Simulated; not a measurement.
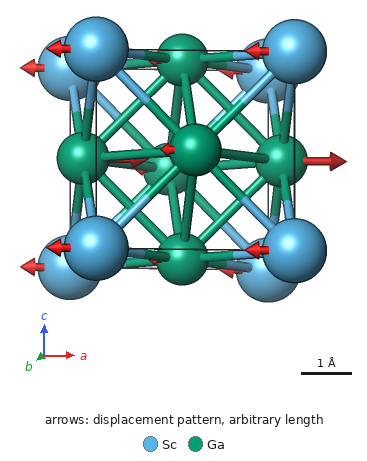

The lowest optical mode of crystalline ScGa3, space group Pm-3m (No. 221), at the zone centre. The red arrows are the displacements of the atoms (eigenvector over the root of the mass), of arbitrary overall length and sign. The picture is a ball-and-stick view of the cell of the calculation, seen from a free direction.

These are results of DFT PBEsol, scalar-relativistic, plane waves, PAW, not measurements. Settings: plane-wave cutoff 420 eV; k-point mesh 10 × 10 × 10; occupations fermi dirac; smearing width 0.15 eV; no spin polarisation.

The frequencies depend somewhat on the k-mesh and the smearing.

Is this crystal at a minimum with respect to the drawn distortion?

Yes: this softest mode has a real frequency, and so have all others here. That speaks for this wave vector alone: the rest of the zone isn't judged here. This is the T₁u mode (triply degenerate; one member of the set is drawn) at 133 cm⁻¹, the lowest optical level, infrared-active by symmetry. All motion is along a; the kinetic energy is shared as Ga 86 %, Sc 14 %. In this calculation the crystal has no gap, so free carriers would screen its infrared response.

Time and hardware: the PBEsol phonon run behind this took 3.5 min (wall time) on one thread of Intel Xeon Platinum 8259CL (Skylake/Cascade Lake), with a peak memory of 1.8 GiB. The command was `dft run input.yaml --threads 1 --pin off --max-ram 4096MiB --backend cpu --events-out ev --progress --plain --runs-dir out`. The host was shared, so the time is rough. The program was a development build.
